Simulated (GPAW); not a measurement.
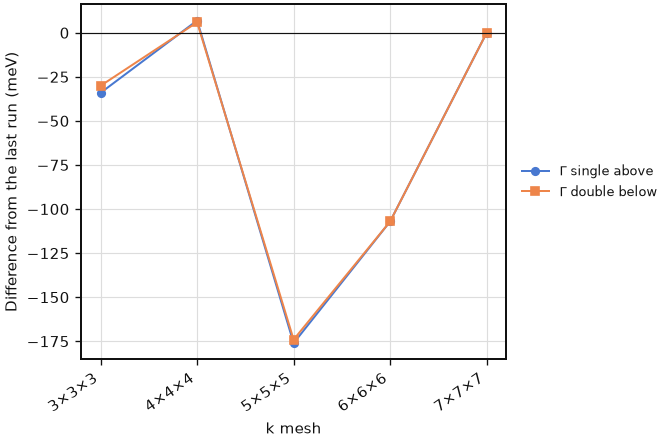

Levels of GeP₃, space group R-3m, 8 atoms in the primitive cell (a = 7.050 Å, c = 9.932 Å (hexagonal axes)), a metal, as the k mesh is raised at fixed smearing. Each is counted from the Fermi level of its run and named by k point, degeneracy (spin aside) and its side in the last run. Method: LDA, the program's PAW data sets (release 1.2.1) made for this functional, no spin polarisation, no spin-orbit coupling, 600 eV cutoff, Fermi-Dirac smearing of 0.05 eV (GPAW 26.7.0).

How do these levels converge with the mesh?

They move together: their mean lies up to 175 meV from that of the last run, and each level follows the mean within 2 meV. So it is mostly the Fermi level that moves: it is fixed by counting states on the mesh. The last step, from 6×6×6 to 7×7×7, still moves them by up to 107 meV.

```
k mesh  Γ single above (eV)  Γ double below (eV)
 3×3×3                0.770               −1.679
 4×4×4                0.811               −1.643
 5×5×5                0.628               −1.823
 6×6×6                0.697               −1.756
 7×7×7                0.804               −1.649
```

Forces of over 1 eV/Å show positions far from the minimum, so gaps and moduli don't describe the material at rest.

Run times: 5 timed runs behind this took 21 s to 2.3 min of wall time each (median 61 s), on one thread of Arm Neoverse V1. The hosts were shared, so the times are rough.
